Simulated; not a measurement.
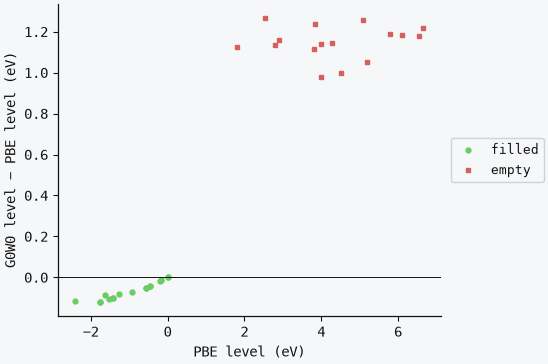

Change of each level from PBE to G0W0 against its PBE energy, both sets counted from their own valence top.

System: rocksalt MgSe, space group Fm-3m, 2 atoms in the primitive cell, relaxed with r2SCAN; cubic a = 5.473 Å. Starting point: PBE, built-in PAW set, no spin polarisation, no spin-orbit coupling, 6×6×6 k mesh, 420 eV cutoff, fixed occupations. Many-body step: G0W0 with empty bands 122, screening cutoff 120 eV and frequency treatment contour deformation.

What does G0W0 do to the gap?

Answer. Over the k points that were corrected, the smallest gap goes from 1.80 eV in PBE (Γ to X) to 2.92 eV in G0W0 (Γ to X), a change of +1.12 eV (+62 %).

Is the correction a rigid shift of the empty levels?

Answer. Counted from the valence top, the lowest empty level moves by +1.26 eV at Γ, +1.12 eV at X and +1.11 eV at L; over the 9 points that were corrected the shifts run from +1.11 to +1.26 eV: a spread of 0.15 eV on a mean of 1.17 eV, so one scissor shift describes this level well. The top filled level also moves against the valence top, by −0.12 eV at X.

Is the valence band stretched or squeezed?

Answer. Down to 2.4 eV under the top, the filled levels drop by about 0.06 eV more for each eV of depth, so the valence band is stretched by about 6 %.

```csv
k point,PBE direct gap (eV),G0W0 direct gap (eV)
Γ,2.53,3.79
X,3.55,4.80
L,4.39,5.55
```

Spin-orbit coupling is left out, which matters for Se. The k mesh is thin for GW. Bands, cutoffs and mesh are finite, so these values aren't at the basis limit.

Time and hardware: the run behind this (2 atoms in its input) took 26 s of wall time on one NVIDIA H100 GPU, with 2 threads of AMD EPYC 7R13 (Zen 3). The host was shared, and the program was a development build.
